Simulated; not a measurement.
**Geometry relaxation of CoSi2 (part 2 of 2)**

CoSi2 (slab, 9 atoms in the cell); DFT PBEsol, scalar-relativistic, plane waves, PAW, no spin polarisation; cutoff 420 eV, 9×9×1 k-mesh, Gaussian smearing of 0.1 eV. The structure derives from an entry of the Crystallography Open Database. The input holds or restrains some coordinates. It belongs to a series of runs on one base structure; here: clean slab, lower half held.

Geometry of the input (Å; fractional positions):
```
3.7565  0.0000  0.0000
-1.8783  3.2532  0.0000
0.0000  0.0000  24.6679
Si 0.0000  0.0000  0.3446
Co 0.6667  0.3333  0.3757
Si 0.3333  0.6667  0.4067
Si 0.6667  0.3333  0.4689
Co 0.3333  0.6667  0.5000
Si 0.0000  0.0000  0.5311
Si 0.3333  0.6667  0.5933
Co 0.0000  0.0000  0.6243
Si 0.6667  0.3333  0.6554
```

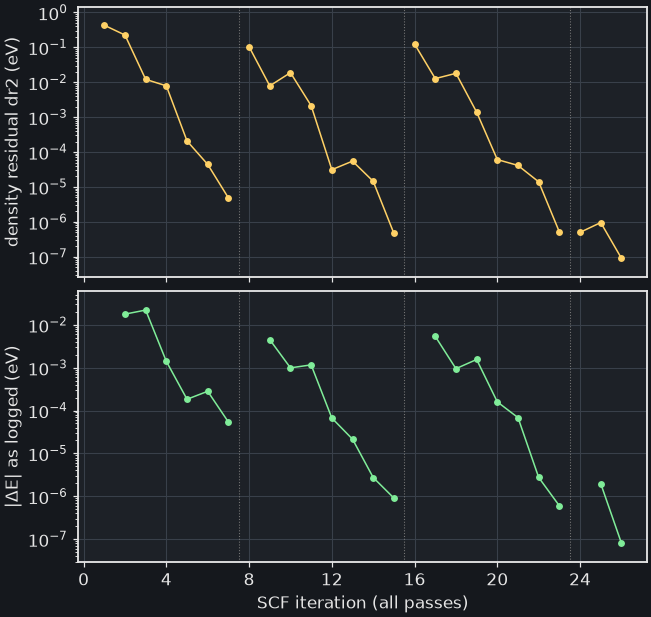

Fig. 1: Convergence of the self-consistent field: density residual dr2 and size of the energy change against the SCF iteration. The dotted lines part the SCF passes of the relaxation: geometry steps, rejected trials and re-solves on a re-selected basis. The passes take 7, 8, 8 and 3 iterations.

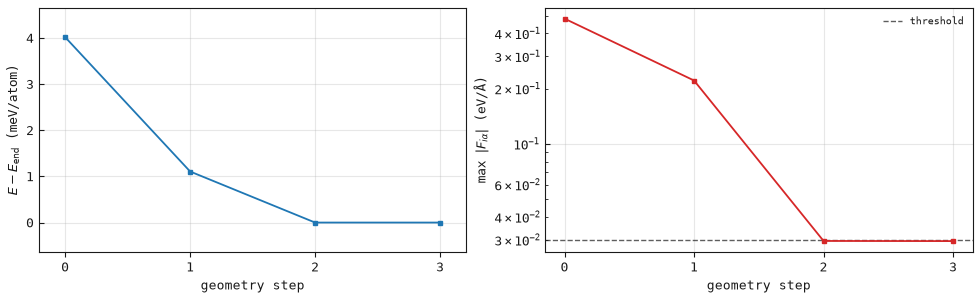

Fig. 2: Progress of the restrained relaxation, step by step (the first geometry is step 0 here and step 1 in the log).

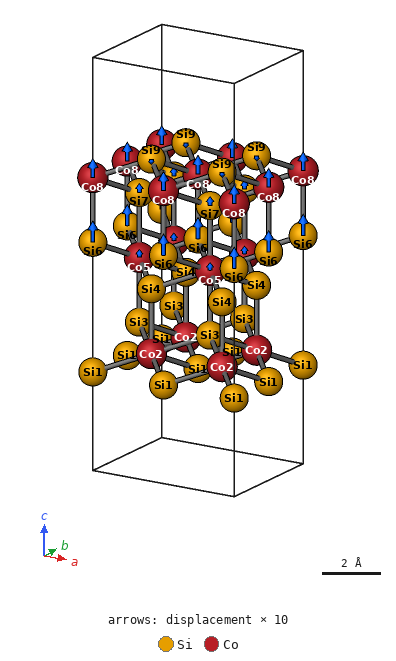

Fig. 3: The starting structure with the displacements as blue arrows, magnified 10 times (ball-and-stick view of the 2 × 2 repeat of the cell, with the vacuum cut short, seen slightly off an axis). The largest move is that of Si6, 0.079 Å. Largest moves by element: Si 0.079 Å, Co 0.070 Å. The lattice vectors keep their values. Among the contacts that change: Si3–Co5 2.300 → 2.330 Å, Co8–Si9 2.300 → 2.272 Å, Co5–Si6 2.300 → 2.317 Å, Si4–Co5 2.300 → 2.311 Å. Among the angles that change: Co8–Si9–Co8 109.5° → 111.5°. Over 3 geometry steps the energy falls by 4.0 meV per atom. The largest force component left free by the constraints goes from 0.48 to 0.03 eV/Å. (Atoms are counted from 1 in the order of the input.)

```
SCF converged after 3 iterations
Free energy (F): -19010.442262 eV
Harris-Foulkes:  -19010.442262 eV  (|F-HF|=1.75e-9)
Internal energy: -19010.407592 eV  (E = F + TS)
E sigma→0 (E₀):  -19010.424927 eV
Entropy (-TS):   -0.034670 eV (-3.852 meV/atom)
Fermi energy:    1.648560 eV
Dipole field:    D = -0.004001 V/Å  (p = -0.006665 e·Å, saw-weighted, corrected)
Work function:   Φ+ = 5.2200 eV   Φ− = 5.1213 eV
Levels:          The Fermi level and band energies are counted from a zero that moves with the ramp; work functions are not
--- Per-component energies (eV) ---
  E_band       = -1672.608095
  E_kinetic    = 1635.310430
  E_local      = -81413.401283  (includes V_loc(G=0)·N_el)
  E_nonlocal   = 1514.523861
  E_hartree    = 39492.803355
  E_xc         = -811.903927
  E_vxc        = -908.670359  (∫ρ·V_xc dr)
  E_paw        = -7444.821807  (= ΣΔE_a)
  E_vpaw       = -1486.012551  (= ΣTr[D̂ρ^β])
  E_aug_tail   = 0.000259  (compensation charges beyond the density's cutoff)
  E_efield     = 0.000013  (sawtooth field / dipole correction)
  E_vefield    = 0.008314  (∫n·V_field dr)
  E_ewald      = 28016.326883
  E_core_change = 0.754622  (= ΣΔE_core)
  E_smearing   = -0.034670  (= −TS)
  E_closure    = 0.000000  (closes the sum)
  Σ components = -19010.442262   (vs F -19010.442262, Δ=0.00e0)
--- Forces (eV/Å), atoms counted from 1 ---
  atom   1  Si     0.00000000    -0.00000000     0.45713929
  atom   2  Co     0.00000000    -0.00000000    -0.44872243
  atom   3  Si     0.00000000    -0.00000000     0.24469006
  atom   4  Si    -0.00000000     0.00000000    -0.27935123
  atom   5  Co     0.00000000     0.00000000     0.02472130
  atom   6  Si     0.00000000    -0.00000000     0.00459923
  atom   7  Si     0.00000000     0.00000000    -0.02952526
  atom   8  Co     0.00000000     0.00000000     0.02659428
  atom   9  Si    -0.00000000     0.00000000    -0.00011711
  max |Σ_I F_I| component: 2.81e-5 eV/Å
--- Band table (eV; the first three rows and the last of 12) ---
  k-point 0: bands = ["-92.7785", "-92.6534", "-92.6213", "-56.2415", "-56.2415", "-56.2172", "-56.1465", "-56.1465", "-56.1084", "-56.1084", "-56.0385", "-56.0127", "-11.1541", "-10.1500", "-8.5785", "-6.1982", "-4.0046", "-2.2471", "-2.2471", "-1.9828", "-1.9828", "-1.8394", "-1.8394", "-1.4912", "-1.1551", "-0.2587", "-0.2587", "-0.0783", "-0.0783", "0.0396", "0.1912", "0.1912", "1.5996", "2.1115", "2.1115", "3.4743", "3.4743", "3.6820", "4.2024", "4.5971", "4.7145", "4.7547", "4.7547", "5.3925", "5.3925", "5.8275", "5.8275"]
  k-point 1: bands = ["-92.7785", "-92.6534", "-92.6213", "-56.2417", "-56.2415", "-56.2172", "-56.1467", "-56.1466", "-56.1087", "-56.1085", "-56.0384", "-56.0126", "-10.9855", "-9.9845", "-8.4119", "-6.0911", "-3.9939", "-2.7268", "-2.2743", "-2.2385", "-2.0278", "-1.9403", "-1.7166", "-1.2554", "-1.0882", "-0.5805", "-0.4227", "-0.2385", "-0.0210", "0.0603", "0.1922", "0.2164", "1.4573", "1.6220", "1.8281", "2.4300", "2.9817", "3.5181", "3.8582", "4.2124", "4.2169", "4.4205", "4.7761", "5.5468", "5.8549", "6.0375", "6.2059"]
  k-point 2: bands = ["-92.7785", "-92.6534", "-92.6212", "-56.2424", "-56.2417", "-56.2171", "-56.1474", "-56.1467", "-56.1093", "-56.1086", "-56.0384", "-56.0126", "-10.4850", "-9.4949", "-7.9245", "-5.8199", "-4.2644", "-3.5950", "-3.0255", "-2.3732", "-2.1943", "-1.8362", "-1.5515", "-1.3982", "-1.0522", "-0.8252", "-0.6219", "-0.4771", "-0.0498", "0.1146", "0.2224", "0.3443", "0.7241", "1.2055", "1.2876", "1.6379", "1.7786", "2.1354", "3.0702", "3.5742", "4.0123", "4.1494", "5.2491", "5.3748", "5.9205", "5.9880", "6.4563"]
  k-point 11: bands = ["-92.7784", "-92.6534", "-92.6212", "-56.2430", "-56.2430", "-56.2170", "-56.1480", "-56.1480", "-56.1099", "-56.1099", "-56.0382", "-56.0124", "-7.1564", "-6.9869", "-6.9215", "-6.5795", "-5.9951", "-5.8665", "-3.7778", "-3.7438", "-3.5557", "-2.3690", "-2.3555", "-2.1260", "-1.1488", "-0.9460", "-0.9302", "-0.3749", "-0.2149", "-0.2043", "-0.0971", "0.2792", "0.2820", "0.4625", "0.4762", "0.5100", "1.1202", "1.7313", "1.8412", "2.5094", "2.6641", "4.7138", "4.9904", "5.0064", "6.0688", "7.3202", "7.3268"]
--- Relaxed structure (4 steps of the walk, 4 accepted, 0 SCFs on fresh bases) ---
  F+E_penalty+E_count = -19010.44226191 eV   max|allowed force component| = 2.953e-2 eV/Å
  atoms:
    - { symbol: Si, position: [0.0, 0.0, 0.34457674130000004] }
    - { symbol: Co, position: [0.6666666666666666, 0.33333333333333326, 0.375661393] }
    - { symbol: Si, position: [0.33333333333333326, 0.6666666666666665, 0.4067460448] }
    - { symbol: Si, position: [0.6666666666666666, 0.33333333333333326, 0.4689153483] }
    - { symbol: Co, position: [0.33333333333333326, 0.6666666666666665, 0.5012188105352985] }
    - { symbol: Si, position: [3.132518882462692e-18, 8.950053949893503e-19, 0.5342741247494313] }
    - { symbol: Si, position: [0.33333333333333326, 0.6666666666666665, 0.5946422322752504] }
    - { symbol: Co, position: [2.788774502030991e-18, 7.967927148660978e-19, 0.6271780858503802] }
    - { symbol: Si, position: [0.6666666666666666, 0.33333333333333326, 0.6545915571698121] }
```

## Trajectory as extended XYZ (Å, eV, eV/Å), 4 frames, from step=1 to step=4
```
9
Lattice="3.7565 0.0000 0.0000 -1.8783 3.2532 0.0000 0.0000 0.0000 24.6679" Properties=species:S:1:pos:R:3:forces:R:3 step=1 energy=-19010.40609
Si    0.0000    0.0000    8.5000    0.0000   0.0000   0.4819
Co    1.8783    1.0844    9.2668    0.0000   0.0000  -0.4609
Si    0.0000    2.1688   10.0336    0.0000   0.0000   0.0209
Si    1.8783    1.0844   11.5672    0.0000   0.0000  -0.3814
Co    0.0000    2.1688   12.3340    0.0000   0.0000   0.0000
Si    0.0000    0.0000   13.1008    0.0000   0.0000   0.3814
Si    0.0000    2.1688   14.6344    0.0000   0.0000  -0.0209
Co    0.0000    0.0000   15.4011    0.0000   0.0000   0.4610
Si    1.8783    1.0844   16.1679    0.0000   0.0000  -0.4819
9
Lattice="3.7565 0.0000 0.0000 -1.8783 3.2532 0.0000 0.0000 0.0000 24.6679" Properties=species:S:1:pos:R:3:forces:R:3 step=2 energy=-19010.43230
Si    0.0000    0.0000    8.5000    0.0000   0.0000   0.4697
Co    1.8783    1.0844    9.2668    0.0000   0.0000  -0.4572
Si    0.0000    2.1688   10.0336    0.0000   0.0000   0.1120
Si    1.8783    1.0844   11.5672    0.0000   0.0000  -0.3393
Co    0.0000    2.1688   12.3447    0.0000   0.0000   0.0374
Si    0.0000    0.0000   13.1339    0.0000   0.0000   0.2216
Si    0.0000    2.1688   14.6490    0.0000   0.0000  -0.0465
Co    0.0000    0.0000   15.4316    0.0000   0.0000   0.2139
Si    1.8783    1.0844   16.1497    0.0000   0.0000  -0.2115
9
Lattice="3.7565 0.0000 0.0000 -1.8783 3.2532 0.0000 0.0000 0.0000 24.6679" Properties=species:S:1:pos:R:3:forces:R:3 step=3 energy=-19010.44226
Si    0.0000    0.0000    8.5000    0.0000   0.0000   0.4571
Co    1.8783    1.0844    9.2668    0.0000   0.0000  -0.4485
Si    0.0000    2.1688   10.0336    0.0000   0.0000   0.2448
Si    1.8783    1.0844   11.5672    0.0000   0.0000  -0.2793
Co    0.0000    2.1688   12.3640    0.0000   0.0000   0.0248
Si    0.0000    0.0000   13.1794    0.0000   0.0000   0.0045
Si    0.0000    2.1688   14.6686    0.0000   0.0000  -0.0296
Co    0.0000    0.0000   15.4712    0.0000   0.0000   0.0266
Si    1.8783    1.0844   16.1474    0.0000   0.0000  -0.0001
9
Lattice="3.7565 0.0000 0.0000 -1.8783 3.2532 0.0000 0.0000 0.0000 24.6679" Properties=species:S:1:pos:R:3:forces:R:3 step=4 energy=-19010.44226
Si    0.0000    0.0000    8.5000    0.0000   0.0000   0.4571
Co    1.8783    1.0844    9.2668    0.0000   0.0000  -0.4487
Si    0.0000    2.1688   10.0336    0.0000   0.0000   0.2447
Si    1.8783    1.0844   11.5672    0.0000   0.0000  -0.2794
Co    0.0000    2.1688   12.3640    0.0000   0.0000   0.0247
Si    0.0000    0.0000   13.1794    0.0000   0.0000   0.0046
Si    0.0000    2.1688   14.6686    0.0000   0.0000  -0.0295
Co    0.0000    0.0000   15.4712    0.0000   0.0000   0.0266
Si    1.8783    1.0844   16.1474    0.0000   0.0000  -0.0001
```

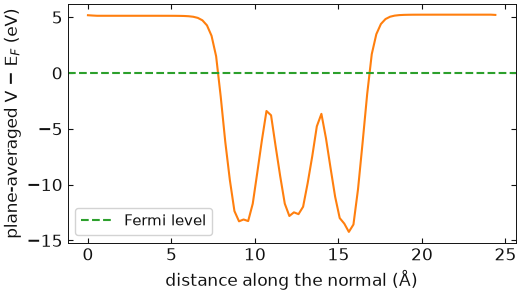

Fig. 4: Plane average of the electrostatic potential energy of an electron across the cell, from the Fermi level. The vacuum level lies 5.22 eV above the Fermi level on the upper side and 5.12 eV on the lower.

## Results in brief

| quantity | value |
| --- | --- |
| outcome | converged under the restraints of the input |
| electrons treated | 75 |
| free energy | −19010.4423 eV |
| work function, top face | 5.22 eV |
| work function, bottom face | 5.12 eV |
| Fermi energy | 1.649 eV |
| gap on the k-point mesh | none (metallic) |
| final volume | 301.46 Å³ |
| work function (upper face) | 5.22 eV |
| largest force (length of the vector) at the end, held atoms and coordinates included | 0.457 eV/Å |
| wall time | 22 s (CPU time 80 s) |
| peak memory | 0.78 GiB |

## Notes

The run has no spin polarisation, so a magnetic state may lie lower.
